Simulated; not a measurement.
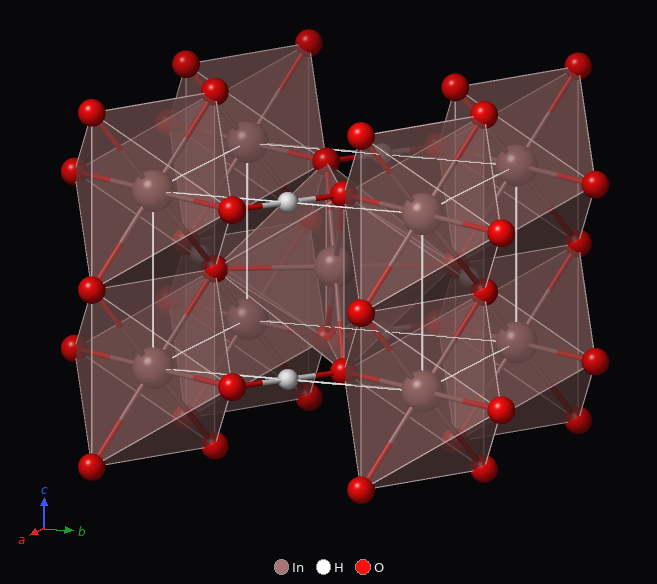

Drawn in the polyhedral manner and seen slightly off an axis. Lines trace the edges of the conventional unit cell. Some neighbours outside the box are added. Cell: a = 4.524 Å, b = 5.281 Å, c = 3.289 Å, α = 90.00°, β = 90.00°, γ = 90.00°.

Characterise what is shown.

- Chemical formula InHO₂.
- Its lattice is primitive orthorhombic, its space group Pnnm (No. 58).
- Atoms per cell: 8 (2 In, 2 H, 4 O).
- Coordination numbers (contacts within bonding distance): In 6, H 2 and O 4.

The model was built from a structure listed in the Materials Project. Earlier steps of the study may have refined or changed the cell and positions. The program was used for an electronic-structure calculation on it.

At this level of theory the cell isn't at rest (compressed, at 6 GPa), so its distances can differ from those at equilibrium, the more so the softer the solid.

A run of the PBE single point behind this (8 atoms in its input) took 1.3 s on 4 threads (processor not recorded). Launch command: `dft run input.yaml --threads 4 --pin off --max-ram 5120MiB --backend cpu --events-out ev --progress --plain --runs-dir out`. The program was a development build.
